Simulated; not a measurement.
Mo

```xyz
1
Lattice="2.7355 0.0000 0.0000 -1.3678 2.3690 0.0000 0.0000 0.0000 2.5552" Properties=species:S:1:pos:R:3 pbc="T T T"
Mo    0.0000    0.0000    1.2776
```

Space group P6/mmm; a structure from a database of computed crystals, not necessarily the ambient phase; computed without spin polarisation.

Theory: DFT r2SCAN, scalar-relativistic, plane waves, PAW.

**What will maps of the valence pseudo-density and electron localisation function show?**

Mo–Mo (2.56 Å): the density is about 0.53 e/Å³ at the midpoint; the ELF is about 0.35 at the midpoint.
Mo–Mo (2.74 Å): ρ at the midpoint is about 0.38 e/Å³; the ELF is about 0.30 at the midpoint (no localised pair shows between them).

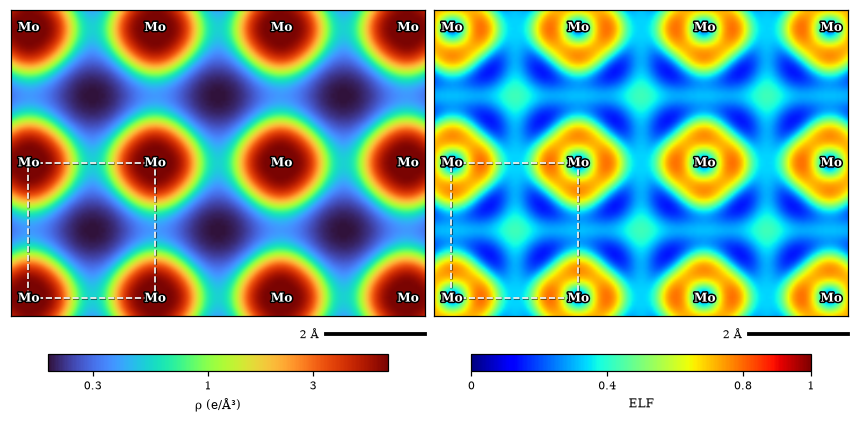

Computed valence pseudo-density and electron localisation function on the (11̄0) plane of the conventional cell, in this order. 

Timing: a run of the r2SCAN single point behind this took 31 s (wall time) on one thread of AMD EPYC 7R43 (Zen 3), with a peak memory of 0.47 GiB. The host was shared, and the program was a development build.
